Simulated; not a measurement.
A series of calculations on VH$_{2}$

Part 1: Vibrations

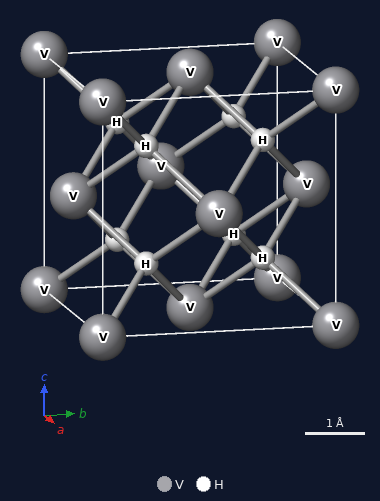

Normal modes of solid VH2 relaxed at 3 GPa, space group Fm-3m (No. 225), at the zone centre. Style: ball-and-stick. Shown: the conventional cell (4 times the calculation's cell), slightly off an axis. Lengths and directions refer to the drawn axes.

Theory: DFT LDA, scalar-relativistic, plane waves, PAW. (plane-wave cutoff 420 eV; k-point mesh 18 × 18 × 18; occupations fermi dirac; smearing width 0.15 eV; target pressure 3 GPa; no spin polarisation)

The frequencies depend somewhat on the k-mesh and the smearing.

Q: Give the spectrum at this point.

A: The calculation's cell holds 3 atoms, so there are 6 optical modes, in 2 levels. The optical modes span T₁u + T₂g. No level is unstable.

```csv
level,symmetry,frequency (cm⁻¹),activity
1,T₁u,1254,infrared-active
2,T₂g,1426,Raman-active
```

In this calculation the crystal has no gap, so free carriers would screen its infrared response.

The modes drawn as arrows (one member of each degenerate set):

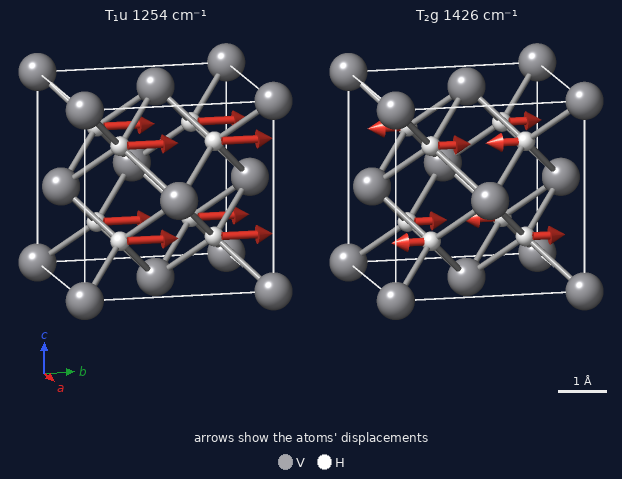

Part 2: Vibrations

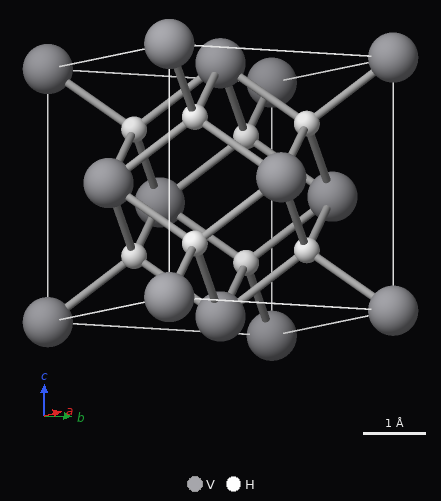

Normal modes of crystalline VH₂ at 0.98 times its rest volume, space group Fm-3m (No. 225), at the zone centre. A ball-and-stick model of the conventional cell (4 times the calculation's cell), seen from a free direction. Lengths and directions refer to the drawn axes.

These are results of DFT LDA, scalar-relativistic, plane waves, PAW, not measurements.

Input file:
```yaml
crystal:
  lattice:
    - [0.0, 2.0548187811, 2.0548187811]
    - [2.0548187811, 0.0, 2.0548187811]
    - [2.0548187811, 2.0548187811, 0.0]
  atoms:
    - { symbol: V, position: [0.0, 0.0, 0.0] }
    - { symbol: H, position: [0.25, 0.25, 0.25] }
    - { symbol: H, position: [0.75, 0.75, 0.75] }
basis:
  ecutwfc: 420
kpoints:
  mp_grid: { grid: [18, 18, 18] }
hamiltonian:
  xc: lda
scf:
  occupations: { method: fermi_dirac, width: 0.15 }
output:
  eigenvalues: true
phonons:
  method: dfpt
  eigenvectors: true
```

Launched with:
```bash
dft run input.yaml --threads 1 --pin off --max-ram 3072MiB --backend cpu --events-out ev --progress --plain --runs-dir out
```

The frequencies depend somewhat on the k-mesh and the smearing.

### List the optical modes.

The calculation's cell holds 3 atoms, so there are 6 optical modes, in 2 levels. The optical modes span T₁u + T₂g. No level is unstable.

| level | symmetry | frequency (cm⁻¹) | activity |
| --- | --- | --- | --- |
| 1 | T₁u | 1264 | infrared-active |
| 2 | T₂g | 1434 | Raman-active |

In this calculation the crystal has no gap, so free carriers would screen its infrared response.

The displacement patterns (one member of each degenerate set):

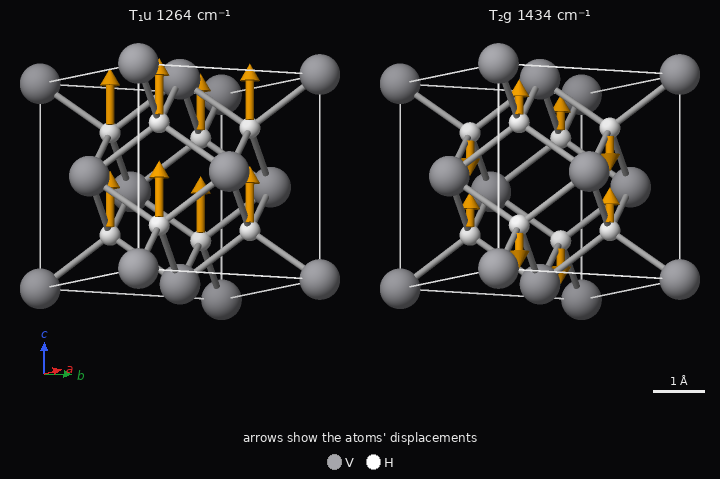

Part 3: One mode

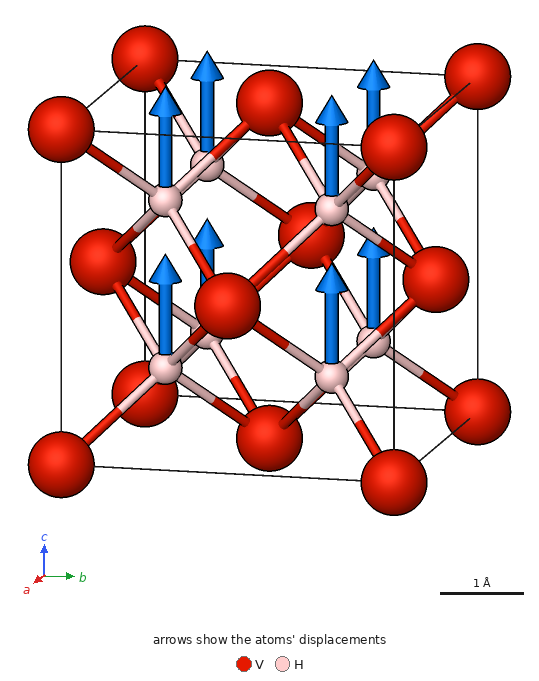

One vibrational mode of solid VH₂ at the zone centre. The blue arrows give the relative displacements of the atoms. A ball-and-stick model of the conventional cell (4 times the calculation's cell), seen slightly off an axis. Lengths and directions refer to the drawn axes.

All numbers below come from an electronic-structure code, DFT LDA, scalar-relativistic, plane waves, PAW.

Input file:
```yaml
crystal:
  lattice:
    - [0.0, 2.068703113, 2.068703113]
    - [2.068703113, 0.0, 2.068703113]
    - [2.068703113, 2.068703113, 0.0]
  atoms:
    - { symbol: V, position: [0.0, 0.0, 0.0] }
    - { symbol: H, position: [0.25, 0.25, 0.25] }
    - { symbol: H, position: [0.75, 0.75, 0.75] }
basis:
  ecutwfc: 420
kpoints:
  mp_grid: { grid: [18, 18, 18] }
hamiltonian:
  xc: lda
scf:
  occupations: { method: fermi_dirac, width: 0.15 }
output:
  eigenvalues: true
phonons:
  method: dfpt
  eigenvectors: true
```

Command:
```bash
dft run input.yaml --threads 1 --pin off --max-ram 3072MiB --backend cpu --events-out ev --progress --plain --runs-dir out
```

The frequencies depend somewhat on the k-mesh and the smearing.

**Describe the mode and give its frequency.**

This is the T₁u mode (triply degenerate; one member of the set is drawn) at 36.9 THz, the lowest optical level, infrared-active by symmetry. The V atoms hardly move; the H sublattice moves as a whole against them, along c; the kinetic energy is shared as H 96 %, V 4 %. In this calculation the crystal has no gap, so free carriers would screen its infrared response.

Part 4: Softest mode

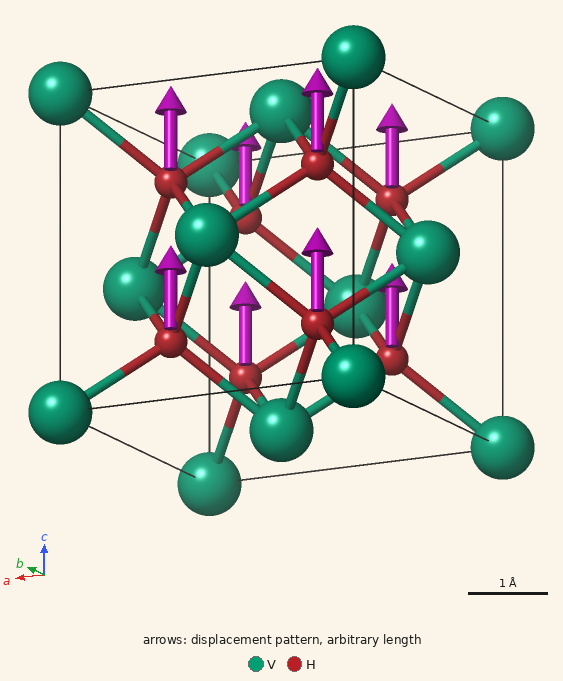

The lowest optical mode of a crystal of VH2 at 1.02 times its rest volume, space group Fm-3m (No. 225), at the zone centre. The purple arrows are the displacements of the atoms (eigenvector over the root of the mass), of arbitrary overall length and sign. Style: ball-and-stick. Shown: the conventional cell (4 times the calculation's cell), from a free direction. Lengths and directions refer to the drawn axes.

Computed with DFT LDA, scalar-relativistic, plane waves, PAW. Set-up: plane-wave cutoff 420 eV; k-point mesh 18 × 18 × 18; occupations fermi dirac; smearing width 0.15 eV; no spin polarisation.

The frequencies depend somewhat on the k-mesh and the smearing.

**Is the structure stable against all modes at this point?**

Yes: this softest mode has a real frequency, and so have all others here. That speaks for this wave vector alone: the rest of the zone isn't judged here. This is the T₁u mode (triply degenerate; one member of the set is drawn) at 148.5 meV, the lowest optical level, infrared-active by symmetry. The V atoms hardly move; the H sublattice moves as a whole against them, along c; the kinetic energy is shared as H 96 %, V 4 %. In this calculation the crystal has no gap, so free carriers would screen its infrared response.

Time and hardware: 4 timed runs behind this (LDA phonon) took 30 to 34 s of wall time each, on one thread of Arm Neoverse V1. The hosts were shared, so the times are rough. The program was a development build.
